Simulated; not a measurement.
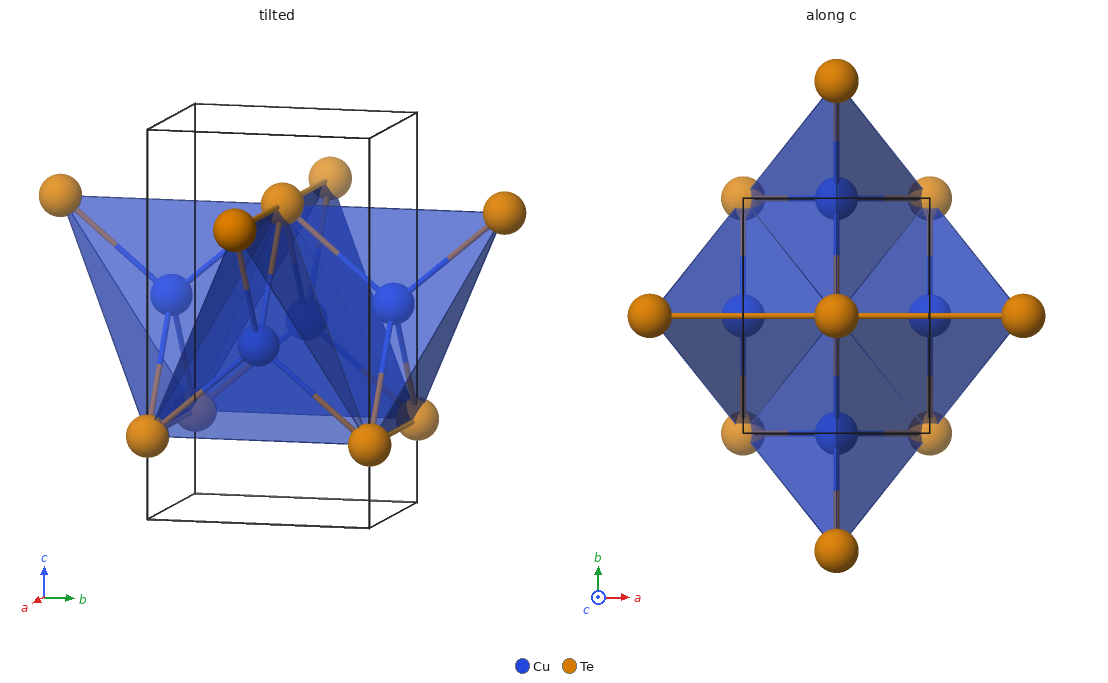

A polyhedral rendering, viewed slightly off an axis and along the c axis. Atoms at the boundary of the conventional unit cell (the box) are drawn once for each face, edge or corner they touch. Some atoms of the next cells are drawn as well.

CuTe, space group Pmmn (No. 59), a = 3.157 Å, b = 3.972 Å, c = 6.800 Å, α = 90.00°, β = 90.00°, γ = 90.00°. Starting structure: a structure as deposited in the Crystallography Open Database. Earlier steps of the study may have refined or changed the cell and positions. It was the input of a calculation with the program.

This one geometry was computed with an electronic-structure code (DFT, plane waves, PAW) at four levels of theory: r2SCAN, LDA, PBE+D3(BJ) with spin-orbit coupling and PBE+D3(BJ).

Q: Which level gives the highest pressure at this volume, and what does that say about its equilibrium volume?

A: Highest: r2SCAN (2.1 GPa), which points to the largest equilibrium volume. Lowest, with the smallest volume: LDA (-3.0 GPa). Levels within 0.5 GPa of each other can't be told apart.

Q: How does the band gap change with the level of theory?

A: All levels give a metal.

Q: Collect the results in a table.

A:
| level | cutoff (eV) | k-mesh of the run's cell | gap (eV) | pressure (GPa) |
| --- | --- | --- | --- | --- |
| r2SCAN | 500 | 14×10×6 | metal | 2.1 |
| LDA | 420 | 14×10×6 | metal | -3.0 |
| PBE+D3(BJ) with spin-orbit coupling | 420 | 14×10×6 | metal | 0.2 |
| PBE+D3(BJ) | 420 | 14×10×6 | metal | 0.0 |

Gaps are taken on the k-mesh, the band path or extra points of each run.

Wall times with 4 atoms in the input: PBE+D3(BJ) single point, 2.8 min; LDA single point, 2.9 min; r2SCAN single point, 5.1 min; PBE+D3(BJ) single point with spin-orbit coupling, 12 min. They ran on one thread of Arm Neoverse V1. Launch command: `dft run input.yaml --threads 1 --pin off --max-ram 2560MiB --backend cpu --events-out ev --progress --plain --runs-dir out`. The times give a sense of scale, and aren't a controlled comparison. The hosts were shared, so the times are rough. The program was a development build.
